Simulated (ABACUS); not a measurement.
## Density-of-states run of Ac (part 2 of 2)

Continued. System: Ac (1 atom in the cell). Method: Kohn-Sham DFT of a periodic cell, LDA, DFT+U, PseudoDojo NC SR 0.4.1 LDA standard, unnamed-code NC actinides, spin-polarised (ABACUS 3.10.1); cutoff 1537.44 eV, 9×9×9 k-mesh, marzari-vanderbilt of 0.2 eV, collinear spins. The structure derives from an entry of the Crystallography Open Database. It belongs to a series of runs on one base structure; here: density of states on the converged density.

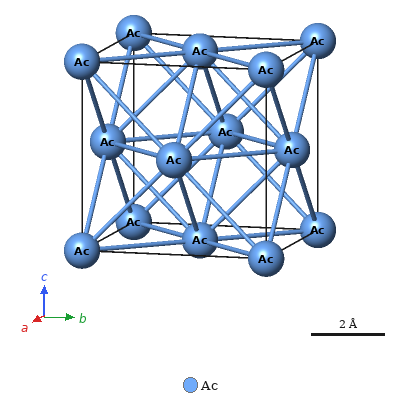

The input geometry (ball-and-stick view of the cell 4 times as large as that of the calculation, set on its symmetry axes, seen slightly off an axis). An atom can appear more than once, as a periodic image.

What the program printed, continued
```
 charge density convergence is achieved
 final etot is -10860.34849849977 eV
 EFERMI = 0.00000000000 eV

 STATE ENERGY(eV) AND OCCUPATIONS    NSPIN == 2
SPIN UP :
 1/729 kpoint (Cartesian) = 0.00000 0.00000 0.00000 (1269 pws)
       1    -240.357847       0.001372
       2    -152.672161       0.001372
       3    -152.672161       0.001372
       4    -152.672161       0.001372
       5     -57.981268       0.001372
       6     -57.981268       0.001372
       7     -57.979940       0.001372
       8     -57.979940       0.001372
       9     -57.979940       0.001372
      10     -19.112816       0.001372
      11       2.205118       0.001372
      12       2.205118       0.001372
      13       2.205118       0.001372
      14      11.870713       0.001372
      15      17.900866       0.000000
      16      17.900866       0.000000
      17      17.900866       0.000000
      18      20.885019       0.000000
      19      21.072939       0.000000
      20      21.072939       0.000000
      21      21.961835       0.000000
      22      21.961835       0.000000
      23      21.961835       0.000000
      24      25.311677       0.000000
      25      25.311677       0.000000
      26      25.311677       0.000000

 2/729 kpoint (Cartesian) = -0.07857 0.07857 0.07857 (1272 pws)
       1    -240.357848       0.001372
       2    -152.672168       0.001372
       3    -152.672168       0.001372
       4    -152.672160       0.001372
       5     -57.981258       0.001372
       6     -57.981258       0.001372
       7     -57.979901       0.001372
       8     -57.979871       0.001372
       9     -57.979871       0.001372
      10     -19.090202       0.001372
      11       1.882513       0.001372
      12       2.170401       0.001372
      13       2.170401       0.001372
      14      12.368684       0.001372
      15      17.336036       0.000000
      16      18.059948       0.000000
      17      18.059948       0.000000
      18      20.383317       0.000000
      19      20.383317       0.000000
      20      21.032084       0.000000
      21      22.016385       0.000000
      22      22.780205       0.000000
      23      22.780205       0.000000
      24      25.277061       0.000000
      25      25.277061       0.000000
      26      25.322803       0.000000

 3/729 kpoint (Cartesian) = -0.15713 0.15713 0.15713 (1278 pws)
       1    -240.357848       0.001372
       2    -152.672175       0.001372
       3    -152.672175       0.001372
       4    -152.672154       0.001372
       5     -57.981249       0.001372
       6     -57.981249       0.001372
       7     -57.979803       0.001372
       8     -57.979684       0.001372
       9     -57.979684       0.001372
      10     -19.032257       0.001372
      11       1.166095       0.001372
      12       2.084279       0.001372
      13       2.084279       0.001372
      14      13.366634       0.001372
      15      16.962286       0.000422
      16      18.198221       0.000000
      17      18.198221       0.000000
      18      20.097754       0.000000
      19      20.097754       0.000000
      20      21.089922       0.000000
      21      22.824918       0.000000
      22      23.746046       0.000000
      23      23.746046       0.000000
      24      25.125500       0.000000
      25      25.125500       0.000000
      26      25.351070       0.000000

 4/729 kpoint (Cartesian) = -0.23570 0.23570 0.23570 (1263 pws)
       1    -240.357848       0.001372
       2    -152.672173       0.001372
       3    -152.672173       0.001372
       4    -152.672144       0.001372
       5     -57.981259       0.001372
       6     -57.981259       0.001372
       7     -57.979699       0.001372
       8     -57.979456       0.001372
       9     -57.979456       0.001372
      10     -18.965132       0.001372
      11       0.470093       0.001372
      12       1.989245       0.001372
      13       1.989245       0.001372
      14      13.820818       0.001372
      15      17.893950       0.000000
      16      17.905187       0.000000
      17      17.905187       0.000000
      18      20.881523       0.000000
      19      20.881523       0.000000
      20      20.993383       0.000000
      21      23.958653       0.000000
      22      24.397674       0.000000
      23      24.397674       0.000000
      24      24.722975       0.000000
      25      24.722975       0.000000
      26      25.383378       0.000000

 5/729 kpoint (Cartesian) = -0.31427 0.31427 0.31427 (1261 pws)
       1    -240.357849       0.001372
       2    -152.672154       0.001372
       3    -152.672154       0.001372
       4    -152.672127       0.001372
       5     -57.981283       0.001372
       6     -57.981283       0.001372
       7     -57.979661       0.001372
       8     -57.979306       0.001372
       9     -57.979306       0.001372
      10     -18.920588       0.001372
      11       0.062834       0.001372
      12       1.928789       0.001372
      13       1.928789       0.001372
      14      13.802231       0.001372
      15      17.639799       0.000000
      16      17.639799       0.000000
      17      19.241746       0.000000
      18      21.139578       0.000000
      19      22.024171       0.000000
      20      22.024171       0.000000
      21      23.997720       0.000000
      22      23.997720       0.000000
      23      24.704521       0.000000
      24      24.710127       0.000000
      25      24.710127       0.000000
      26      25.404561       0.000000

 6/729 kpoint (Cartesian) = -0.39284 0.39284 0.39284 (1261 pws)
       1    -240.357849       0.001372
       2    -152.672154       0.001372
       3    -152.672154       0.001372
       4    -152.672127       0.001372
       5     -57.981283       0.001372
       6     -57.981283       0.001372
       7     -57.979661       0.001372
       8     -57.979306       0.001372
       9     -57.979306       0.001372
      10     -18.920588       0.001372
      11       0.062834       0.001372
      12       1.928789       0.001372
      13       1.928789       0.001372
      14      13.802231       0.001372
      15      17.639799       0.000000
      16      17.639799       0.000000
      17      19.241746       0.000000
      18      21.139578       0.000000
      19      22.024171       0.000000
      20      22.024171       0.000000
      21      23.997720       0.000000
      22      23.997720       0.000000
      23      24.704521       0.000000
      24      24.710127       0.000000
      25      24.710127       0.000000
      26      25.404561       0.000000

[... levels at 1452 further k points ...]

 --------------------------------------------
 !FINAL_ETOT_IS -10860.3484984997667198 eV
 --------------------------------------------

 OUTPUT DOS FILE IN: OUT.Ac/DOS1
                    min state energy (eV) = -241.6978794447826431
                    max state energy (eV) = 28.9882020223070427
               delta energy interval (eV) = 0.0200000000000000
                          number of bands = 26
                        sum up the states = 26.0000000000001812

 OUTPUT DOS FILE IN: OUT.Ac/DOS2
                    min state energy (eV) = -241.6978794447826431
                    max state energy (eV) = 28.9882020223070427
               delta energy interval (eV) = 0.0200000000000000
                          number of bands = 26
                        sum up the states = 26.0000000000002203
 Fermi energy (spin = 1) is 1.2445867057108408 Rydberg
 Fermi energy (spin = 2) is 1.1600790849247553 Rydberg
```

Standard output
```
ABACUS v3.10.1

               Atomic-orbital Based Ab-initio Computation at UStc

 dft_functional readin is: pz
 dft_functional in pseudopot file is: PW
 Please make sure this is what you need

%%%%%%%%%%%%%%%%%%%%%%%%%%%%%%%%%%%%%%%%%%%%%%%%%%%%%%%%%%%%%%%%%%%%%%%%%%%%%%%%%%%%%%%%%%%%%%%%%%%%%%%%%
 Warning: the number of valence electrons in pseudopotential > 3 for Ac: [Rn] 6d1 7s2
 Pseudopotentials with additional electrons can yield (more) accurate outcomes, but may be less efficient.
 If you're confident that your chosen pseudopotential is appropriate, you can safely ignore this warning.
%%%%%%%%%%%%%%%%%%%%%%%%%%%%%%%%%%%%%%%%%%%%%%%%%%%%%%%%%%%%%%%%%%%%%%%%%%%%%%%%%%%%%%%%%%%%%%%%%%%%%%%%%

 UNIFORM GRID DIM        : 50 * 50 * 50
 UNIFORM GRID DIM(BIG)   : 10 * 10 * 10
 ---------------------------------------------------------
 ---------------------------------------------------------
 SPIN    KPOINTS         PROCESSORS  THREADS     NBASE
 2       1458            4           4           44
 ---------------------------------------------------------
 Use Systematically Improvable Atomic bases
 ---------------------------------------------------------
 ELEMENT ORBITALS        NBASE       NATOM       XC
 Ac      5s4p4d1f-8au    44          1
 ---------------------------------------------------------
 Initial plane wave basis and FFT box
 ---------------------------------------------------------
 -------------------------------------------
 NONSELF-CONSISTENT :
 -------------------------------------------
 START CHARGE      : file
 ITER      TMAG       AMAG        ETOT/eV          EDIFF/eV         DRHO
 GE1      1.00e+00   1.00e+00  -1.08603485e+04   0.00000000e+00   0.0000e+00
```

This output came from the following input.

Input
```
INPUT_PARAMETERS
suffix              Ac
calculation         nscf
basis_type          lcao
pseudo_dir          ./
orbital_dir         ./
symmetry            -1
dft_functional      pz
ecutwfc             113.0
pseudo_rcut         7
nspin               2
nbands              26
ks_solver           genelpa
smearing_method     mv
smearing_sigma      0.01469973
scf_thr             1e-06
scf_nmax            120
mixing_type         broyden
mixing_beta         0.2
nupdown             1
dft_plus_u          1
orbital_corr        3
hubbard_u           5
mixing_restart      0.0005
mixing_dmr          1
init_chg            file
out_dos             2
dos_sigma           0.1
dos_edelta_ev       0.02
```

File STRU
```
ATOMIC_SPECIES
Ac 227.0277 Ac.upf

NUMERICAL_ORBITAL
Ac_confined-atom_8au_5s4p4d1f.orb

LATTICE_CONSTANT
7.0967608535

LATTICE_VECTORS
0.0000000000 0.7071067812 0.7071067812
0.7071067812 0.0000000000 0.7071067812
0.7071067812 0.7071067812 0.0000000000

ATOMIC_POSITIONS
Cartesian

Ac
0.0
1
0.0000000000 0.0000000000 0.0000000000 1 1 1 mag 0.5
```

File KPT
```
K_POINTS
0
Gamma
9 9 9 0 0 0
```

Launched with:
```bash
OMP_NUM_THREADS=1 mpirun -np 4 abacus > log
```

Key numbers

| quantity | value |
| --- | --- |
| outcome | converged |
| space group (tolerance 0.01 Å) | Fm-3m (225) |
| electrons treated | 29 |
| net moment of the cell (fixed by the input) | 1.00 μB |
| integrated absolute moment | 1.00 μB |
| hardware | 4 threads of Intel Xeon (Granite Rapids), 32 GiB of memory available, shared host |

Notes

Settings noted for this run: density of states on the converged density. Points of doubt noted for this run: home made orbitals. Spin–orbit coupling is left out, which matters for Ac.
